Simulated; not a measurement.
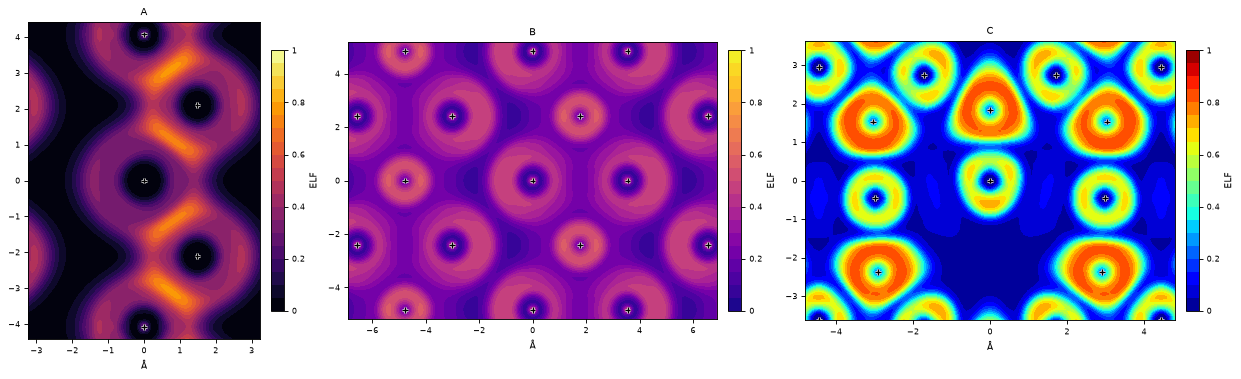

The electron localisation function of 3 systems, each on a plane through atoms (crosses mark nuclei in the plane).

Computed with an electronic-structure code, DFT PBE, scalar-relativistic, plane waves, PAW.

System 1: Ti6O11 (cell with a defect), the (11̄0) plane of the calculation cell. Computed without spin polarisation.

```
CELL_PARAMETERS angstrom
0.00000 -4.64328 0.00000
-4.64328 0.00000 0.00000
0.00000 0.00000 -8.89165
ATOMIC_POSITIONS crystal
Ti 0.05905 0.05554 0.66693
Ti 0.97313 0.00097 0.33201
Ti 0.00435 0.96979 0.00195
Ti 0.46727 0.48374 0.47398
Ti 0.50696 0.50358 0.16680
Ti 0.48721 0.46379 0.85961
O 0.70890 0.68396 0.33994
O 0.68757 0.70531 0.99363
O 0.20267 0.80443 0.50744
O 0.19155 0.79690 0.17159
O 0.20067 0.80054 0.82339
O 0.33855 0.33537 0.66680
O 0.29789 0.28305 0.32568
O 0.28631 0.29463 0.00791
O 0.80373 0.19710 0.51025
O 0.80019 0.18788 0.16201
O 0.80768 0.19925 0.82611
```

System 2: Bi2Pd, the (11̄0) plane of the conventional cell. Space group I4/mmm.

```
Bi Pd
1.0
     3.41800    0.00000    0.00000
     0.00000    3.41800    0.00000
     0.00000    0.00000   13.11513
Bi Pd
4 2
Direct
  0.00000 0.00000 0.36465
  0.50000 0.50000 0.86465
  0.50000 0.50000 0.13535
  0.00000 0.00000 0.63535
  0.00000 0.00000 0.00000
  0.50000 0.50000 0.50000
```

System 3: SnGe7 (distorted or defective cell), the (011) plane of the calculation cell. 

> Match each panel to its system.

Panel A is system 3, SnGe7: the plane holds Sn and Ge. Ge–Ge (2.47 Å): the ELF peaks at about 0.75 between the atoms. Panel B is system 2, Bi2Pd: the plane holds Bi and Pd. Bi–Pd (3.00 Å): the ELF is about 0.30 at the midpoint; no shared electron pair shows on this line. Panel C is system 1, Ti6O11: the plane holds Ti and O. Ti–O (1.80 Å): the ELF peaks at about 0.80 in the valence shell of O, 0.6 Å from its nucleus, and is about 0.25 at the midpoint; no localised pair shows between them.

Wall-clock times: PBE relaxation (2 runs, 8 to 17 atoms), 26 s to 3.5 min each on 2 threads; PBE cell relaxation (3 atoms), 8.7 min on one thread. They ran on various Arm Neoverse processors. Launch command of the longest: `dft run input.yaml --threads 1 --pin off --max-ram 2560MiB --backend cpu --events-out ev --progress --plain --runs-dir out`. Each time covers all that its run computed. The hosts were shared, so the times are rough. The program was a development build.
